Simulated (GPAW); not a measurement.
# CuNi (R-3m) in GPAW: single point with PBE

Aim: the single point of CuNi with PBE.

Everything below comes from runs of GPAW 26.7.0. Logs are shortened: lines on timing, memory, paths and dates and some standing lists are left out, and cuts for length are marked. The log counts tension as positive stress, the text compression.

### 1 The undisturbed crystal

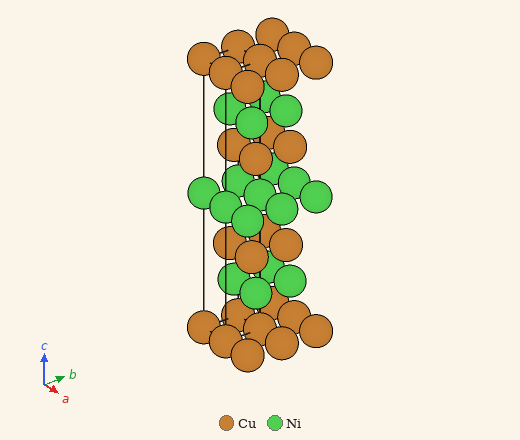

The structure, seen slightly off an axis (copper orange, nickel green).

The cell comes from a database or a generator and needn't be the stable form of this composition.

### 2 Single point, PBE, collinear spin, ferromagnetic start (atoms moved at random, drawn with an rms of 0.05 Å)

Contents of run.py:

```python
from ase.dft.bandgap import bandgap
from ase.io import read, write
from ase.units import GPa
from gpaw import GPAW, PW

atoms = read('CuNi.xyz')
atoms.set_initial_magnetic_moments([0.6, 1.0])

calc = GPAW(mode=PW(600),
            xc='PBE',
            kpts={'size': (12, 12, 12), 'gamma': True},
            occupations={'name': 'fermi-dirac', 'width': 0.05},
            nbands=26,
            convergence={'density': 1e-05, 'energy': 1e-05},
            maxiter=150,
            txt='gpaw.txt')
atoms.calc = calc
energy = atoms.get_potential_energy()
forces = atoms.get_forces()
stress = atoms.get_stress()
calc.write('gs.gpw')
write('result.traj', atoms)
print(f'Energy: {energy:.6f} eV')
print('Forces (eV/A):')
print(forces.round(4))
print('Stress (GPa):', (stress / GPa).round(3))
print('Moments:', calc.get_magnetic_moments().round(3))
print('Fermi level:', round(calc.get_fermi_level(), 4), 'eV')
print(f'Gap: {bandgap(calc)[0]:.4f} eV, direct: {bandgap(calc, direct=True)[0]:.4f} eV')
```

Contents of CuNi.xyz:

```xyz
2
Lattice="1.2389857026 0.7153287289 4.0715166638 -1.2389857026 0.7153287289 4.0715166638 0.0000000000 -1.4306574578 4.0715166638" Properties=species:S:1:pos:R:3 pbc="T T T"
Cu     0.0408505976      0.0292991494      0.0521316994
Ni    -0.0478942313      0.0039729358      6.0977150746
```

Potentials or basis: GPAW PAW data sets (gpaw-data 1.2.1), pw.

Started as:

```
$ OMP_NUM_THREADS=1 python run.py
```

gpaw.txt:

```text
__  _  _
 | _ |_)|_||  |
 |__||  | ||/\| - 26.7.0

Input parameters:
  mode=PW(ecut=600.0),
  convergence={'density': 1e-05, 'energy': 1e-05},
  kpts=MonkhorstPack(size=(12, 12, 12), gamma=True),
  maxiter=150,
  nbands=26,
  occupations=Occupations(name='fermi-dirac', width=0.05),
  xc=XC(name='PBE')

Diagonalizing LCAO Hamiltonian
Converting LCAO to pw mode

       Ni

       Cu

Atoms  # Å, Bohr magnetons
|   | symbol |         x |        y |        z |    initial magnetic moments |
|---|--------|-----------|----------|----------|-----------------------------|
| 0 |     Cu |  0.040851 | 0.029299 | 0.052132 | ( 0.0000,  0.0000,  0.6000) |
| 1 |     Ni | -0.047894 | 0.003973 | 6.097715 | ( 0.0000,  0.0000,  1.0000) |

Unit cell  # Å
| periodic |         x |         y |        z |  lengths |    angles |
|----------|-----------|-----------|----------|----------|-----------|
|      yes |  1.238986 |  0.715329 | 4.071517 | 4.315557 | 33.368540 |
|      yes | -1.238986 |  0.715329 | 4.071517 | 4.315557 | 33.368540 |
|      yes |  0.000000 | -1.430657 | 4.071517 | 4.315557 | 33.368540 |

Number of symmetries: 1
Symmetry operations  # r_c * U_cc + t_c -> r_c
|   | kind |            matrix            |
|---|------|------------------------------|
| 0 |  E   |  1, 0, 0,  0, 1, 0,  0, 0, 1 |

BZ-sampling:
  Number of BZ points: 1728
  Number of IBZ points: 868

  Monkhorst-Pack size: [12, 12, 12]
  Monkhorst-Pack shift: [0.041666666666666664, 0.041666666666666664, 0.041666666666666664]

K-points  # in reciprocal-cell coordinates
|     |                                coordinates |     weight |
|-----|--------------------------------------------|------------|
|   0 | ( -0.00000000,  -0.00000000,  -0.00000000) | 0.00057870 |
|   1 | ( -0.00000000,  -0.00000000,   0.08333333) | 0.00115741 |
|   2 | ( -0.00000000,  -0.00000000,   0.16666667) | 0.00115741 |
|   3 | ( -0.00000000,  -0.00000000,   0.25000000) | 0.00115741 |
|   4 | ( -0.00000000,  -0.00000000,   0.33333333) | 0.00115741 |
|   5 | ( -0.00000000,  -0.00000000,   0.41666667) | 0.00115741 |
|   6 | ( -0.00000000,  -0.00000000,   0.50000000) | 0.00057870 |
|   7 | ( -0.00000000,   0.08333333,  -0.41666667) | 0.00115741 |
|   8 | ( -0.00000000,   0.08333333,  -0.33333333) | 0.00115741 |
|   9 | ( -0.00000000,   0.08333333,  -0.25000000) | 0.00115741 |
| ... |                                            |            |
| 867 | (  0.50000000,   0.50000000,   0.50000000) | 0.00057870 |

Plane wave coefficients: 737
Cutoff: 600.0 eV

Spin-components: 2 (collinear spins)
Bands:           26
Projectors:      12
Spin-degeneracy: 1
Datatype:        complex128

Parallelization:
  kpt:    1
  domain: 1
  band:   1

Density:
  Valence electrons: 27.0
  Components: 2
  Grid points: [25 25 25]
  Charge: 0.0  # |e|

Potential:
  Grid points: [25 25 25]

species:
  Cu:
    name:    Copper
    Z:       29.0
    valence: 11
    core:    18
    charge:  0.0  # [|e|]
    compensation charges:
      type: gauss
      rc: 0.33  # [Å]
      lmax: 2
    cutoffs:
      filter: 2.06  # [Å]
      core: 2.43  # [Å]
    projectors
    | kind |    occ | energy [eV] | rcut [Å] |
    |------|--------|-------------|----------|
    |   4s |  1.000 |      -4.609 |    1.164 |
    |   4p |  0.000 |      -0.698 |    1.164 |
    |   3d | 10.000 |      -5.039 |    1.058 |
    |    s |        |      22.603 |    1.164 |
    |    p |        |      26.513 |    1.164 |
    |    d |        |      22.172 |    1.058 |

    Using partial waves for Cu as LCAO basis

  Ni:
    name:    Nickel
    Z:       28.0
    valence: 16
    core:    12
    charge:  0.0  # [|e|]
    compensation charges:
      type: gauss
      rc: 0.36  # [Å]
      lmax: 2
    cutoffs:
      filter: 2.14  # [Å]
      core: 1.98  # [Å]
    projectors
    | kind |    occ | energy [eV] | rcut [Å] |
    |------|--------|-------------|----------|
    |   4s |  2.000 |      -5.642 |    1.164 |
    |   3p |  6.000 |     -71.394 |    1.207 |
    |   4p |  0.000 |      -1.226 |    1.207 |
    |   3d |  8.000 |      -8.875 |    1.138 |
    |    s |        |      21.570 |    1.164 |
    |    d |        |      18.337 |    1.138 |

    Using partial waves for Ni as LCAO basis

Reference energy: -86389.450288  # eV

eigensolver:
  PPCG
  Converge bands: occupied
  niter=2

density mixing:
  MSR1-Mixer
  Pratt-step length: 0.05
  Maximum mixing coefficient: 0.75
  Old densities: 10
  SVD Regularization: 0.005
  Good broyden scale: 1.0
  Trust region scale: 1.0
  Backstep threshold: 4.0
  History deletion threshold: 6.0
  Fourier metric: weight=20.0, sigma=0.015

occupation numbers:
  Fermi-Dirac:
    width: 0.0500  # eV

poisson solver:
  ecut: 4800.0  # eV

xc functional:
  name: PBE with 2 nearest neighbor stencil

convergence criteria:
- Maximum integral of absolute [dens]ity change: 1e-05 electrons / valence electron
- Maximum [total energy] change in last 3 cyles: 1e-05 eV / valence electron
- Maximum integral of absolute [eigenst]ate change: 4e-08 eV^2 / valence electron
maximum number of iterations: 150

SCF iterations
|iter     | |      energy | eigst |  dens |  magmom |
|---------|-|-------------|-------|-------|---------|
|iter:   1| |  -16.162039 | -0.03 |       |  +1.5942|
|iter:   2| |  -11.277251 | -1.96 | -0.68 |  +1.5244|
|iter:   3| |  -10.799033 | -2.63 | -0.99 |  +1.4126|
|iter:   4| |  -10.755590 | -3.47 | -1.27 |  +1.3151|
|iter:   5| |  -10.783517 | -3.48 | -1.34 |  +1.0987|
|iter:   6| |  -10.817352 | -3.25 | -1.45 |  +0.7680|
|iter:   7| |  -10.844006 | -3.30 | -1.75 |  +0.3925|
|iter:   8| |  -10.856466 | -4.21 | -2.18 |  +0.1446|
|iter:   9| |  -10.852729 | -4.14 | -1.97 |  -0.1734|
|iter:  10| |  -10.856425 | -3.84 | -1.90 |  +0.1368|
|iter:  11| |  -10.857844 | -5.04 | -2.62 |  +0.0637|
|iter:  12| |  -10.858208 | -5.29 | -2.89 |  +0.0305|
|iter:  13| |  -10.858284 | -5.83 | -3.16 |  +0.0106|
|iter:  14| |  -10.858295c| -6.65 | -3.58 |  +0.0015|
|iter:  15| |  -10.858297c| -7.73c| -4.16 |  +0.0010|
|iter:  16| |  -10.858297c| -8.30c| -4.59 |  +0.0001|
|iter:  17| |  -10.858297c| -8.03c| -4.94 |  +0.0000|
|iter:  18| |  -10.858297c| -9.10c| -5.56c|  -0.0000|

Converged in 18 steps
Energy contributions relative to reference atoms: (reference = -86389.450288)

Energy contributions:
  Kinetic:          -1.712231
  Coulomb:           1.876721
  Zero:              0.147270
  External:          0.000000
  Xc:              -11.164319
  Entropy:          -0.011477
  Spinorbit:         0.000000
  ----------------------------
  Free energy:     -10.864035
  Extrapolated:    -10.858297

dipole moment: (-5.335041, -2.957415, 9.173069)  # |e|*Ang

Total magnetic moment: (0.000000, 0.000000, -0.000000)

Local magnetic moments
|        x |        y |         z |
|----------|----------|-----------|
| 0.000000 | 0.000000 |  0.000003 |  # Cu   0
| 0.000000 | 0.000000 | -0.000002 |  # Ni   1

Fermi level: 8.694
Eigenvalues  # (at kpt = [-0.000, -0.000, -0.000])
| band index |      eig [eV] | occ [0-1] |      eig [eV] | occ [0-1] |
|------------|---------------|-----------|---------------|-----------|
|          0 |       -54.617 |     1.000 |       -54.617 |     1.000 |
|        ... |               |           |               |           |
|          7 |         6.311 |     1.000 |         6.311 |     1.000 |
|          8 |         6.324 |     1.000 |         6.324 |     1.000 |
|          9 |         6.334 |     1.000 |         6.334 |     1.000 |
|         10 |         7.317 |     1.000 |         7.317 |     1.000 |
|         11 |         7.326 |     1.000 |         7.326 |     1.000 |
|         12 |         7.975 |     1.000 |         7.975 |     1.000 |
[... 8 lines left out ...]
|         21 |        35.731 |     0.000 |        35.731 |     0.000 |
|         22 |        36.087 |     0.000 |        36.087 |     0.000 |
|        ... |               |           |               |           |
|         25 |        38.317 |     0.000 |        38.317 |     0.000 |

No gap
No difference between direct/indirect transitions

Forces  # eV/Ang
|        x |        y |        z |
|----------|----------|----------|
| -0.20031 | -0.05311 | -0.69409 |  # Cu   0
|  0.20031 |  0.05311 |  0.69408 |  # Ni   1

Stress tensor  # eV/Ang^3
|         x |         y |         z |
|-----------|-----------|-----------|
| -0.064238 |  0.002560 | -0.002074 |
|  0.002560 | -0.066077 |  0.001005 |
| -0.002074 |  0.001005 | -0.077182 |

# Writing to gs.gpw (mode='')
```

Run time: 21 min. Hardware: 1 thread of Intel Xeon Platinum 8375C at 2.90GHz (Ice Lake), shared host; peak memory 0.86 GiB.

What came out:

```yaml
Free_energy: -10.8640 eV
Pressure: 11.1 GPa
Largest_force: 0.724 eV/Å
Band_gap_on_the_k_mesh: none (metal or under the smearing width)
Net_moment: 0.00 μB per cell
```

Forces on the atoms (eV/Å):
```
Cu  -0.200 -0.053 -0.694
Ni   0.200  0.053  0.694
```

Caveat: with these Cu and Au data sets, volumes or pressures lay over 1.5 % or 2 GPa off other programs in two to four cells of ten; the stock nickel data set gives pressures a few GPa off other programs; the program warned that so skewed a cell can give wrong results.
